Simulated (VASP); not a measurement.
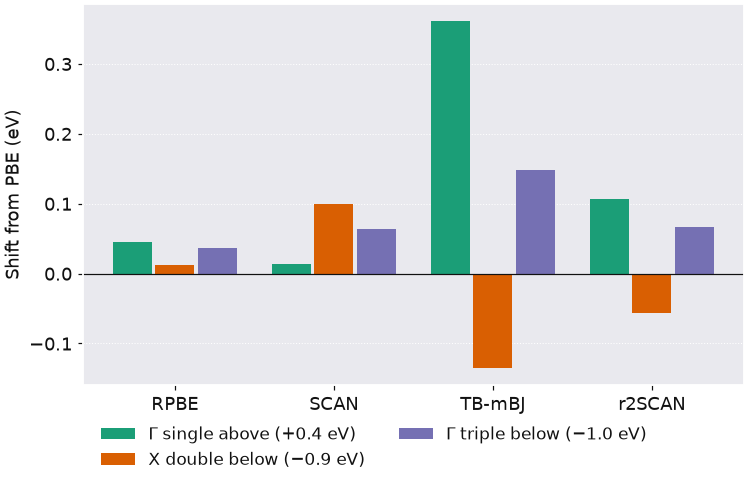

Levels near the Fermi level of Au₂Pb, space group Fd-3m (No. 227), 6 atoms in the primitive cell (cubic a = 7.927 Å), a metal, by five methods on one cell, as shifts from PBE. Each level is counted from the Fermi level of its run and named by k point, degeneracy (spin aside) and side; the legend gives its PBE energy. The cell is at 7 GPa in PBE.

Which method departs most from PBE, and how?

Answer. TB-mBJ: it moves Γ single above by +0.36 eV, X double below by −0.13 eV and Γ triple below by +0.15 eV. At these levels the other methods stay within 0.11 eV of PBE.

| method | Γ single above (eV) | X double below (eV) | Γ triple below (eV) |
| --- | --- | --- | --- |
| PBE | 0.42 | −0.87 | −0.96 |
| RPBE | 0.47 | −0.85 | −0.93 |
| SCAN | 0.44 | −0.77 | −0.90 |
| TB-mBJ | 0.79 | −1.00 | −0.82 |
| r2SCAN | 0.53 | −0.93 | −0.90 |

Settings. PBE: VASP PAW PBE potentials, release 64 (Pb_d, Au), 6×6×6 k mesh, 520 eV cutoff, Gaussian smearing of 0.013 eV (VASP). RPBE: VASP PAW PBE potentials, release 64 (Pb_d, Au), 6×6×6 k mesh, 520 eV cutoff, Fermi-Dirac smearing of 0.05 eV (VASP 6.6.1). SCAN: VASP PAW PBE potentials, release 64 (Pb_d, Au), 6×6×6 k mesh, 520 eV cutoff, Fermi-Dirac smearing of 0.05 eV (VASP). TB-mBJ: VASP PAW PBE potentials, release 64 (Pb_d, Au), 6×6×6 k mesh, 520 eV cutoff, Fermi-Dirac smearing of 0.05 eV (VASP 6.6.1). r2SCAN: VASP PAW PBE potentials, release 64 (Pb_d, Au), 6×6×6 k mesh, 520 eV cutoff, Fermi-Dirac smearing of 0.05 eV (VASP 6.6.1). No run carries moments or holds spin-orbit coupling.

Spin-orbit coupling is left out, which matters for Pb and Au. RPBE, SCAN, TB-mBJ and r2SCAN: the PAW data sets were made with another functional. TB-mBJ: this is a model potential built to give gaps, with no total energy. The meshes or smearings differ, which moves the Fermi levels by some hundredths of an eV or more.

Wall time of the runs with 6 atoms in the input: PBE single point, 1.9 min; RPBE band structure, 7.1 min; r2SCAN band structure, 14 min; TB-mBJ band structure, 16 min; SCAN band structure, 20 min. They ran on one MPI rank of various Intel Xeon processors. Launch command: `mpirun -np 1 vasp_std > vasp.out`. The times give a sense of scale, and aren't a controlled comparison. The hosts were shared with other jobs.
